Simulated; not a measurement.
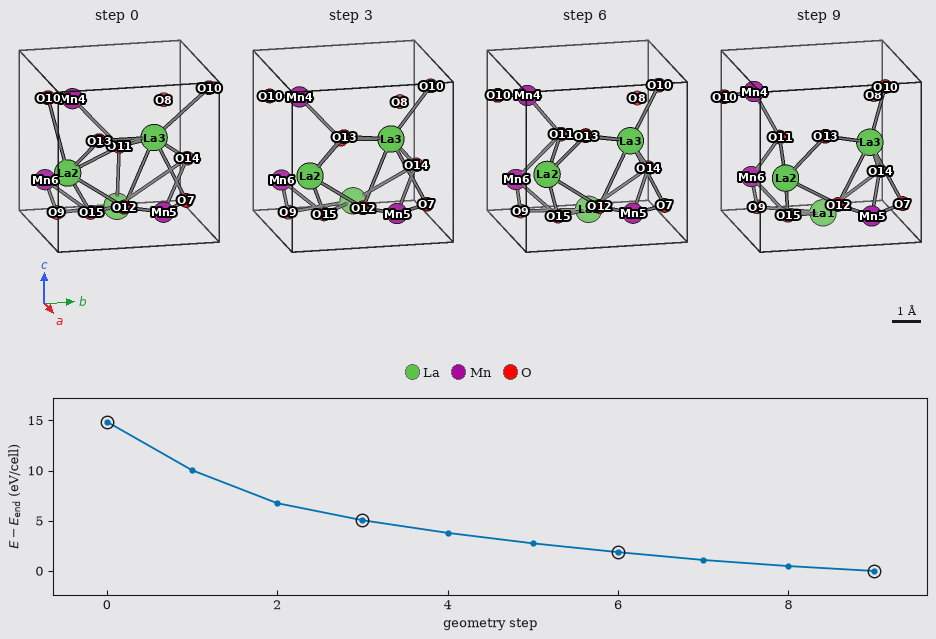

Frames of a relaxation of an amorphous cell of composition LaMnO3 (coarse preliminary run), marked on the history of the run. Style: ball-and-stick. Shown: the cell of the calculation (origin shifted), slightly off an axis.

The calculation used an electronic-structure code, DFT PBEsol, scalar-relativistic, plane waves, PAW.

Input file:
```yaml
crystal:
  lattice:
    - [5.9495268062, 0.0, 0.0]
    - [0.0, 5.9495268062, 0.0]
    - [0.0, 0.0, 5.9495268062]
  atoms:
    - { symbol: La, position: [0.7070236853, 0.844593748, 0.8758884664] }
    - { symbol: La, position: [0.2307268508, 0.4117477589, 0.2478442709] }
    - { symbol: La, position: [0.2477347692, 0.9445671385, 0.4406764064] }
    - { symbol: Mn, position: [0.8885738205, 0.5241028541, 0.6164429678], spin: 3.24 }
    - { symbol: Mn, position: [0.1444025764, 0.0285498418, 0.9415535064], spin: 3.24 }
    - { symbol: Mn, position: [0.7757444584, 0.3808280996, 0.0896158849], spin: 3.24 }
    - { symbol: O, position: [0.3629783615, 0.1169177296, 0.0664855036] }
    - { symbol: O, position: [0.5401830225, 0.175427992, 0.4779660096] }
    - { symbol: O, position: [0.5765244411, 0.5031430168, 0.8245428478] }
    - { symbol: O, position: [0.1606065166, 0.3067993855, 0.7068674802] }
    - { symbol: O, position: [0.9382035739, 0.8027882848, 0.3140008571] }
    - { symbol: O, position: [0.3668740257, 0.7291264387, 0.0505447395] }
    - { symbol: O, position: [0.4022176967, 0.5652164662, 0.485250392] }
    - { symbol: O, position: [0.9629766342, 0.2176388221, 0.2190212164] }
    - { symbol: O, position: [0.9642320859, 0.6183829508, 0.9189762557] }
basis:
  ecutwfc: 420
kpoints:
  mp_grid: { grid: [1, 1, 1] }
hamiltonian:
  xc: pbesol
scf:
  occupations: { method: gaussian, width: 0.1 }
  lower_state_search: "off"
  convergence: { dr2_threshold: 0.0001 }
output:
  forces: true
  stress: false
  eigenvalues: true
  populations: true
magnetization:
  spin_polarized: true
relax:
  adjacent_minimum: "off"
  f_tol: 0.3
  max_steps: 10
```

Launched with:
```bash
dft run input.yaml --threads 8 --pin off --max-ram 14336MiB --backend cpu --events-out ev --progress --plain --runs-dir out
```

What happens along the run?

The relaxation stopped without meeting its thresholds, so the last structure isn't shown to be converged. It used up its limit of 10 steps. The atom that moves furthest is O11 (1.55 Å roughly along [−1 −3 1]). Largest moves by element: O 1.55 Å, Mn 0.83 Å, La 0.60 Å. The lattice vectors keep their values. Among the contacts that change: La3–O11 2.161 → 3.623 Å, La3–Mn4 3.452 → 4.787 Å, Mn4–O8 3.046 → 1.835 Å, La1–O11 2.958 → 4.077 Å. New near contacts form, among them: La1–O10 (3.98 → 2.93 Å), La1–O13 (3.38 → 2.49 Å), Mn4–O8 (3.05 → 1.83 Å), Mn6–O11 (3.00 → 1.96 Å). Near contacts open, among them: La1–O11 (2.96 → 4.08 Å), La3–O11 (2.16 → 3.62 Å). Bond angles that change, for instance: La2–O11–Mn4 68.6° → 122.3°, La3–O14–Mn6 177.0° → 140.4°, O7–Mn5–O10 90.7° → 125.3°. The energy falls by 14.868 eV per cell of the calculation in 9 geometry steps. Largest force component: 6 eV/Å at the start, 0.58 eV/Å at the end. From step 0 to 3: O atoms move most (0.52 Å), energy −9.815 eV per cell of the calculation. From step 3 to 6: O11 moves most (0.56 Å), energy −3.180 eV per cell of the calculation. From step 6 to 9: O11 moves most (0.56 Å), energy −1.873 eV per cell of the calculation.

```tsv
step	E − E(0), meV/atom	largest force component, eV/Å
0	0.00	5.9949
1	-322.12	3.1639
2	-541.21	2.2708
3	-654.36	2.2877
4	-738.36	2.2491
5	-807.88	1.7893
6	-866.33	1.3161
7	-918.33	0.9919
8	-958.86	0.7993
9	-991.18	0.5752
```

Limits of the set-up: the periodic images lie only 5.9 Å apart, so the values are limited by the cell's size.

The PBEsol relaxation behind this (15 atoms in its input) lasted 11 s of wall time on 8 threads of AMD EPYC 7R43 (Zen 3), with a peak memory of 0.55 GiB. The host was shared with other jobs. The program was a development build.
